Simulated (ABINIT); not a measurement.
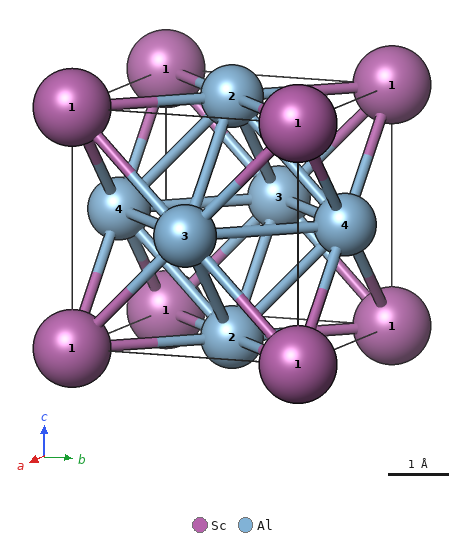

**Figure 1.** The structure as given in the input (ball-and-stick view of the cell of the calculation, seen slightly off an axis; atoms are numbered from 1 in the order of the input). Near neighbours in the crystal (not all of them lie inside the picture): Sc has 12 Al at 2.89 Å; Al has 8 Al at 2.89 Å and 4 Sc at 2.89 Å.

# Electronic-structure run of ScAl₃ (part 1 of 4)

ScAl₃ (Pm-3m, 4 atoms in the cell), computed with Kohn-Sham DFT of a periodic cell, WC, JTH PAW PBE v2.0, no spin polarisation (ABINIT 10.8.3).

The structure derives from a Materials Project entry.

The input:
```
# Datasets: ground state, then fixed potential
ndtset 2

# Pseudopotentials
pp_dirpath "./"
pseudos "Sc.GGA_PBE-JTH.xml, Al.GGA_PBE-JTH.xml"

# Structure
acell 3*1.0 Angstrom
rprim
     4.0878065700     0.0000000000     0.0000000000
     0.0000000000     4.0878065700     0.0000000000
     0.0000000000     0.0000000000     4.0878065700
ntypat 2
znucl 21 13
natom 4
typat 1 2 2 2
xred
     0.0000000000     0.0000000000     0.0000000000
     0.5000000000     0.5000000000     0.0000000000
     0.0000000000     0.5000000000     0.5000000000
     0.5000000000     0.0000000000     0.5000000000

# Plane-wave basis
ecut 15.0
pawecutdg 30.0

# Exchange and correlation
ixc 23

# Bands and occupations
occopt 3
tsmear 0.05 eV

# SCF cycle
nstep 100

# Output
iomode 3
prtwf 0
prteig 0
prtebands 0
enunit 1
prtden1 1
prtvha1 1
prtvclmb1 1
prtpot1 1

# Dataset 1
kptopt1 1
ngkpt1 7 7 7
nshiftk1 1
shiftk1 0.0 0.0 0.0
nband1 14
tolvrs1 1.0e-9

# Dataset 2: bands along G-X-M-G-R-X
iscf2 -2
getden2 1
nband2 20
nbdbuf2 4
tolwfr2 1.0e-11
kptopt2 -5
ndivsm2 6
prteig2 1
kptbounds2
     0.0000000000     0.0000000000     0.0000000000
     0.0000000000     0.5000000000     0.0000000000
     0.5000000000     0.5000000000     0.0000000000
     0.0000000000     0.0000000000     0.0000000000
     0.5000000000     0.5000000000     0.5000000000
     0.0000000000     0.5000000000     0.0000000000
```

Command:
```bash
abinit run.abi > log 2>&1
```

What the program printed:
```
.Version 10.8.3 of ABINIT
 DATASET    1 : space group Pm -3 m (#221); Bravais cP (primitive cubic)
================================================================================
 Values of the parameters that define the memory need for DATASET  1.
     intxc =       0    ionmov =       0      iscf =      17    lmnmax =      18
     lnmax =       6     mgfft =      30  mpssoang =       3    mqgrid =    3001
     natom =       4  nloc_mem =       2    nspden =       1   nspinor =       1
    nsppol =       1      nsym =      48    n1xccc =       1    ntypat =       2
    occopt =       3   xclevel =       2
       mpw =        1293          nfft =       27000          nkpt =          20
 PAW method is used; the additional fine FFT grid is defined by:
   mgfftf=        40    nfftf =     64000
================================================================================
================================================================================

 DATASET    2 : space group Pm -3 m (#221); Bravais cP (primitive cubic)
================================================================================
 Values of the parameters that define the memory need for DATASET  2.
     intxc =       0    ionmov =       0      iscf =      -2    lmnmax =      18
     lnmax =       6     mgfft =      30  mpssoang =       3    mqgrid =    3001
     natom =       4  nloc_mem =       2    nspden =       1   nspinor =       1
    nsppol =       1      nsym =      48    n1xccc =       1    ntypat =       2
    occopt =       3   xclevel =       2
       mpw =        1303          nfft =       27000          nkpt =          39
 PAW method is used; the additional fine FFT grid is defined by:
   mgfftf=        40    nfftf =     64000
================================================================================
================================================================================

--------------------------------------------------------------------------------
------------- Echo of variables that govern the present computation ------------
--------------------------------------------------------------------------------
 -outvars: echo values of preprocessed input variables --------
            acell      1.8897261259E+00  1.8897261259E+00  1.8897261259E+00 Bohr
              amu      4.49559100E+01  2.69815390E+01
             ecut      1.50000000E+01 Hartree
           enunit           1
           getden1          0
           getden2          1
             iscf1         17
             iscf2         -2
              ixc          23
           jdtset        1    2
           kptopt1          1
           kptopt2         -5
         kptrlatt        7    0    0      0    7    0      0    0    7
          kptrlen1     5.40738441E+01
          kptrlen2     3.00000000E+01
            natom           4
            nband1         14
            nband2         20
           nbdbuf1          0
           nbdbuf2          4
           ndtset           2
           ndivsm1          0
           ndivsm2          6
            ngfft          30      30      30
          ngfftdg          40      40      40
             nkpt1         20
             nkpt2         39
            nstep         100
             nsym          48
           ntypat           2
           occopt           3
        pawecutdg      3.00000000E+01 Hartree
         pawxcdev           0
        prtebands           0
           prteig1          0
           prteig2          1
           prtpot1          1
           prtpot2          0
         prtvclmb1          1
         prtvclmb2          0
           prtvha1          1
           prtvha2          0
            prtwf           0
            rprim      4.0878065700E+00  0.0000000000E+00  0.0000000000E+00
                       0.0000000000E+00  4.0878065700E+00  0.0000000000E+00
                       0.0000000000E+00  0.0000000000E+00  4.0878065700E+00
           shiftk1     0.00000000E+00  0.00000000E+00  0.00000000E+00
           shiftk2     5.00000000E-01  5.00000000E-01  5.00000000E-01
          spgroup         221
           tolvrs1     1.00000000E-09
           tolvrs2     0.00000000E+00
           tolwfr1     0.00000000E+00
           tolwfr2     1.00000000E-11
           tsmear      1.83746611E-03 Hartree
            typat      1  2  2  2
           useylm           1
           xangst      0.0000000000E+00  0.0000000000E+00  0.0000000000E+00
                       2.0439032850E+00  2.0439032850E+00  0.0000000000E+00
                       0.0000000000E+00  2.0439032850E+00  2.0439032850E+00
                       2.0439032850E+00  0.0000000000E+00  2.0439032850E+00
            xcart      0.0000000000E+00  0.0000000000E+00  0.0000000000E+00
                       3.8624174365E+00  3.8624174365E+00  0.0000000000E+00
                       0.0000000000E+00  3.8624174365E+00  3.8624174365E+00
                       3.8624174365E+00  0.0000000000E+00  3.8624174365E+00
             xred      0.0000000000E+00  0.0000000000E+00  0.0000000000E+00
                       5.0000000000E-01  5.0000000000E-01  0.0000000000E+00
                       0.0000000000E+00  5.0000000000E-01  5.0000000000E-01
                       5.0000000000E-01  0.0000000000E+00  5.0000000000E-01
            znucl       21.00000   13.00000

================================================================================

 chkinp: Checking input parameters for consistency, jdtset=   1.

 chkinp: Checking input parameters for consistency, jdtset=   2.

================================================================================
== DATASET  1 ==================================================================

--- !DatasetInfo
iteration_state: {dtset: 1, }
dimensions: {natom: 4, nkpt: 20, mband: 14, nsppol: 1, nspinor: 1, nspden: 1, mpw: 1293, }
cutoff_energies: {ecut:  15.0, pawecutdg:  30.0, }
electrons: {nelect:   2.00000000E+01, charge:   0.00000000E+00, occopt:   3.00000000E+00, tsmear:   1.83746611E-03, }
meta: {optdriver: 0, ionmov: 0, optcell: 0, iscf: 17, paral_kgb: 0, }
...

 Exchange-correlation functional for the present dataset will be:
  GGA: Wu Cohen functional - ixc=23
  Z. Wu and R. E. Cohen, PRB 73, 235116 (2006)

 Real(R)+Recip(G) space primitive vectors, cartesian coordinates (Bohr,Bohr^-1):
 R(1)=  7.7248349  0.0000000  0.0000000  G(1)=  0.1294526  0.0000000  0.0000000
 R(2)=  0.0000000  7.7248349  0.0000000  G(2)=  0.0000000  0.1294526  0.0000000
 R(3)=  0.0000000  0.0000000  7.7248349  G(3)=  0.0000000  0.0000000  0.1294526
 Unit cell volume ucvol=  4.6096464E+02 bohr^3
 Angles (23,13,12)=  9.00000000E+01  9.00000000E+01  9.00000000E+01 degrees

 Coarse grid specifications (used for wave-functions):

 getcut: wavevector=  0.0000  0.0000  0.0000  ngfft=  30  30  30
         ecut(hartree)=     15.000   => boxcut(ratio)=   2.22752

 getcut : COMMENT -
  Note that boxcut > 2.2 ; recall that boxcut=Gcut(box)/Gcut(sphere) = 2
  is sufficient for exact treatment of convolution.
  Such a large boxcut is a waste : you could raise ecut
  e.g. ecut=   18.606893 Hartrees makes boxcut=2

 Fine grid specifications (used for densities):

 getcut: wavevector=  0.0000  0.0000  0.0000  ngfft=  40  40  40
         ecut(hartree)=     30.000   => boxcut(ratio)=   2.10012

--- Pseudopotential description ------------------------------------------------
- pspini: atom type   1  psp file is ./Sc.GGA_PBE-JTH.xml
 Pseudopotential format is: paw10
 basis_size (lnmax)=  6 (lmn_size= 18), orbitals=   0   0   1   1   2   2
 Spheres core radius: rc_sph= 2.41050872
 Shapefunction is BESSEL type: shapef(r,l)=aa(1,l)*jl(q(1,l)*r)+aa(2,l)*jl(q(2,l)*r)
 Radius for shape functions =  2.10063212
 Compensation charge density is not taken into account in XC energy/potential

- pspini: atom type   2  psp file is ./Al.GGA_PBE-JTH.xml
 Pseudopotential format is: paw10
 basis_size (lnmax)=  4 (lmn_size=  8), orbitals=   0   0   1   1
 Spheres core radius: rc_sph= 1.90363307
 Shapefunction is SIN type: shapef(r)=[sin(pi*r/rshp)/(pi*r/rshp)]**2
 Radius for shape functions =  1.60786206
 Compensation charge density is not taken into account in XC energy/potential

   9.45826179E+01                                ecore*ucvol(ha*bohr**3)
--------------------------------------------------------------------------------

================================================================================

--- !BeginCycle
iteration_state: {dtset: 1, }
solver: {iscf: 17, nstep: 100, nline: 4, wfoptalg: 10, }
tolerances: {tolvrs: 1.00E-09, }
...

     iter   Etot(hartree)      deltaE(h)  residm     nres2
 ETOT  1  -53.232150113797    -5.323E+01 2.892E-01 1.235E+00
 ETOT  2  -53.392866842591    -1.607E-01 4.135E-02 2.186E-01
 ETOT  3  -53.392041324426     8.255E-04 1.025E-02 7.748E-02
 ETOT  4  -53.391948738217     9.259E-05 8.067E-03 1.699E-02
 ETOT  5  -53.391856950220     9.179E-05 9.270E-03 4.129E-04
 ETOT  6  -53.391858164585    -1.214E-06 1.004E-03 1.377E-05
 ETOT  7  -53.391858104325     6.026E-08 6.656E-04 2.541E-06
 ETOT  8  -53.391858108282    -3.956E-09 1.085E-04 3.091E-07
 ETOT  9  -53.391858108235     4.675E-11 1.262E-04 8.655E-09
 ETOT 10  -53.391858108251    -1.570E-11 6.412E-05 2.362E-10

 At SCF step   10       nres2   =  2.36E-10 < tolvrs=  1.00E-09 =>converged.

 Cartesian components of stress tensor (hartree/bohr^3)
  sigma(1 1)=  2.97783277E-05  sigma(3 2)=  0.00000000E+00
  sigma(2 2)=  2.97783277E-05  sigma(3 1)=  0.00000000E+00
  sigma(3 3)=  2.97783277E-05  sigma(2 1)=  0.00000000E+00

--- !ResultsGS
iteration_state: {dtset: 1, }
comment   : Summary of ground state results
lattice_vectors:
- [  7.7248349,   0.0000000,   0.0000000, ]
- [  0.0000000,   7.7248349,   0.0000000, ]
- [  0.0000000,   0.0000000,   7.7248349, ]
lattice_lengths: [   7.72483,    7.72483,    7.72483, ]
lattice_angles: [ 90.000,  90.000,  90.000, ] # degrees, (23, 13, 12)
lattice_volume:   4.6096464E+02
convergence: {deltae: -1.570E-11, res2:  2.362E-10, residm:  6.412E-05, diffor: null, }
etotal    :  -5.33918581E+01
entropy   :   0.00000000E+00
fermie    :   3.21146912E-01
cartesian_stress_tensor: # hartree/bohr^3
- [  2.97783277E-05,   0.00000000E+00,   0.00000000E+00, ]
- [  0.00000000E+00,   2.97783277E-05,   0.00000000E+00, ]
- [  0.00000000E+00,   0.00000000E+00,   2.97783277E-05, ]
pressure_GPa:  -8.7611E-01
xred      :
- [  0.0000E+00,   0.0000E+00,   0.0000E+00, Sc]
- [  5.0000E-01,   5.0000E-01,   0.0000E+00, Al]
- [  0.0000E+00,   5.0000E-01,   5.0000E-01, Al]
- [  5.0000E-01,   0.0000E+00,   5.0000E-01, Al]
cartesian_forces: # hartree/bohr
- [ -0.00000000E+00,  -0.00000000E+00,  -0.00000000E+00, ]
- [ -0.00000000E+00,  -0.00000000E+00,  -0.00000000E+00, ]
- [ -0.00000000E+00,  -0.00000000E+00,  -0.00000000E+00, ]
- [ -0.00000000E+00,  -0.00000000E+00,  -0.00000000E+00, ]
force_length_stats: {min:   0.00000000E+00, max:   0.00000000E+00, mean:   0.00000000E+00, }
...

 Integrated electronic density in atomic spheres:
 ------------------------------------------------
 Atom  Sphere_radius  Integrated_density
    1        2.41051          9.34259664
    2        1.90363          0.74424431
    3        1.90363          0.74424431
    4        1.90363          0.74424431

================================================================================

 ----iterations are completed or convergence reached----

 Mean square residual over all n,k,spin=   44.077E-08; max=  64.119E-06
 reduced coordinates (array xred) for    4 atoms
       0.000000000000      0.000000000000      0.000000000000
       0.500000000000      0.500000000000      0.000000000000
       0.000000000000      0.500000000000      0.500000000000
       0.500000000000      0.000000000000      0.500000000000
 rms dE/dt=  0.0000E+00; max dE/dt=  0.0000E+00; dE/dt below (all hartree)
    1       0.000000000000      0.000000000000      0.000000000000
    2       0.000000000000      0.000000000000      0.000000000000
    3       0.000000000000      0.000000000000      0.000000000000
    4       0.000000000000      0.000000000000      0.000000000000

 cartesian coordinates (angstrom) at end:
    1      0.00000000000000     0.00000000000000     0.00000000000000
    2      2.04390328500000     2.04390328500000     0.00000000000000
    3      0.00000000000000     2.04390328500000     2.04390328500000
    4      2.04390328500000     0.00000000000000     2.04390328500000

 cartesian forces (hartree/bohr) at end:
    1     -0.00000000000000    -0.00000000000000    -0.00000000000000
    2     -0.00000000000000    -0.00000000000000    -0.00000000000000
    3     -0.00000000000000    -0.00000000000000    -0.00000000000000
    4     -0.00000000000000    -0.00000000000000    -0.00000000000000
 frms,max,avg= 0.0000000E+00 0.0000000E+00   0.000E+00  0.000E+00  0.000E+00 h/b

 cartesian forces (eV/Angstrom) at end:
    1     -0.00000000000000    -0.00000000000000    -0.00000000000000
    2     -0.00000000000000    -0.00000000000000    -0.00000000000000
    3     -0.00000000000000    -0.00000000000000    -0.00000000000000
    4     -0.00000000000000    -0.00000000000000    -0.00000000000000
 frms,max,avg= 0.0000000E+00 0.0000000E+00   0.000E+00  0.000E+00  0.000E+00 e/A
 length scales=  1.889726125908  1.889726125908  1.889726125908 bohr
              =  1.000000000000  1.000000000000  1.000000000000 angstroms
 Fermi (or HOMO) energy (eV) =   8.73885   Average Vxc (eV)= -10.11425
 Eigenvalues (   eV  ) for nkpt=  20  k points:
 kpt#   1, nband= 14, wtk=  0.00292, kpt=  0.0000  0.0000  0.0000 (reduced coord)
 -39.99249  -18.78667  -18.78667  -18.78667   -1.18649    6.21019    6.21019    7.02219
   7.02219    7.02219   10.11514   10.12539   10.12539   10.12539
 prteigrs : prtvol=0 or 1, do not print more k-points.

--- !EnergyTerms
iteration_state     : {dtset: 1, }
comment             : Components of total free energy in Hartree
kinetic             :  9.12403653815440E+00
hartree             :  1.50557095296250E+01
xc                  : -6.43647388991261E+00
Ewald energy        : -3.66813959282227E+01
psp_core            :  2.05184106061636E-01
local_psp           : -4.48181180238851E+01
PAW spherical_terms :  1.01596639503030E+01
internal            : -5.33913937178763E+01
'-kT*entropy'       : -4.70971373644480E-04
total_energy        : -5.33918646892500E+01
total_energy_eV     : -1.45286665245234E+03
...

--- !EnergyTermsDC
iteration_state     : {dtset: 1, }
comment             : '"Double-counting" decomposition of free energy'
band_energy         : -4.87706202367874E+00
Ewald energy        : -3.66813959282227E+01
psp_core            :  2.05184106061636E-01
xc_dc               : -1.41565840725160E+01
PAW spherical_terms :  2.11847078147881E+00
internal            : -5.33913871368771E+01
'-kT*entropy'       : -4.70971373644480E-04
total_energy_dc     : -5.33918581082507E+01
total_energy_dc_eV  : -1.45286647337422E+03
...

--- !EnergyTermsWithPAWCore
iteration_state     : {dtset: 1, }
comment             : 'Components of total free energy, including PAW core contributions'
Total energy        : -1.49181430936599E+03
Total energy DC     : -1.49181430278499E+03
Total energy (eV)   : -4.05943353794394E+04
Total energy DC (eV): -4.05943352003612E+04
...

 Cartesian components of stress tensor (hartree/bohr^3)
  sigma(1 1)=  2.97783277E-05  sigma(3 2)=  0.00000000E+00
  sigma(2 2)=  2.97783277E-05  sigma(3 1)=  0.00000000E+00
  sigma(3 3)=  2.97783277E-05  sigma(2 1)=  0.00000000E+00

-Cartesian components of stress tensor (GPa)         [Pressure= -8.7611E-01 GPa]
- sigma(1 1)=  8.76108648E-01  sigma(3 2)=  0.00000000E+00
- sigma(2 2)=  8.76108648E-01  sigma(3 1)=  0.00000000E+00
- sigma(3 3)=  8.76108648E-01  sigma(2 1)=  0.00000000E+00

================================================================================
== DATASET  2 ==================================================================

--- !DatasetInfo
iteration_state: {dtset: 2, }
dimensions: {natom: 4, nkpt: 39, mband: 20, nsppol: 1, nspinor: 1, nspden: 1, mpw: 1303, }
cutoff_energies: {ecut:  15.0, pawecutdg:  30.0, }
electrons: {nelect:   2.00000000E+01, charge:   0.00000000E+00, occopt:   3.00000000E+00, tsmear:   1.83746611E-03, }
meta: {optdriver: 0, ionmov: 0, optcell: 0, iscf: -2, paral_kgb: 0, }
...

 mkfilename : getden/=0, take file _DEN from output of DATASET   1.

 Exchange-correlation functional for the present dataset will be:
  GGA: Wu Cohen functional - ixc=23
  Z. Wu and R. E. Cohen, PRB 73, 235116 (2006)
```

Timing: the WC band structure behind this (4 atoms in its input) needed 31 s of wall time on one thread of Intel Xeon Platinum 8488C (Sapphire Rapids). The host was shared with other jobs.
